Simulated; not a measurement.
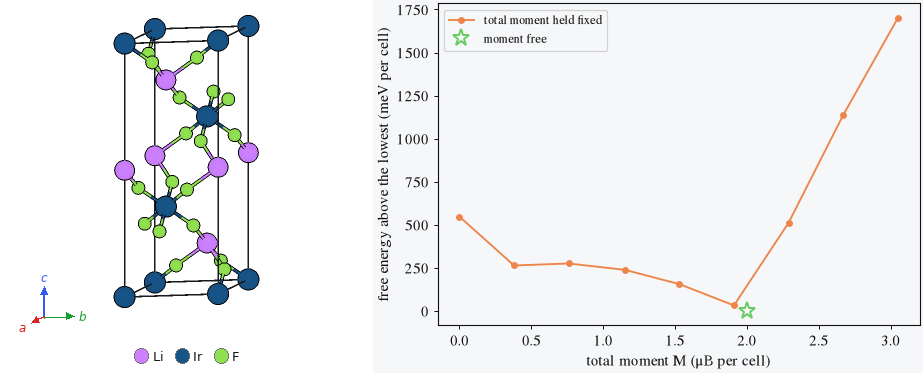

Beside the plot: the structure in its conventional cell.

Fixed-spin-moment scan.
LiIrF$_{6}$ (R-3, 8 atoms in the cell); the program, DFT, PBE+U, PAW, plane waves, scalar-relativistic; cutoff 420 eV, 5×5×5 k-mesh, Fermi–Dirac smearing of 0.05 eV, collinear spins, U = 3.6 eV on Ir d.

**Which total moment is preferred in this cell?**

Among the held moments the energy is lowest at M = 1.9 μB. The best free run ends at M = 2.0 μB, at or below every held value. The curve has 2 local minima, at M = 0.4 and 1.9 μB; under a Hubbard U, a held point can also sit in a higher orbital state. Antiparallel orders weren't tried, and these are the states found from these starts; lower ones may exist.

**How far does the point at M = 0 lie above the minimum?**

About 550 meV per cell. That run is non-magnetic, so this is the energy of forming the moments.

Time and hardware: 11 timed runs behind this (inputs of 8 atoms) needed 4 to 7.3 s of wall time each (median 6.4 s), on 2 threads (processor not recorded). The program was a development build.
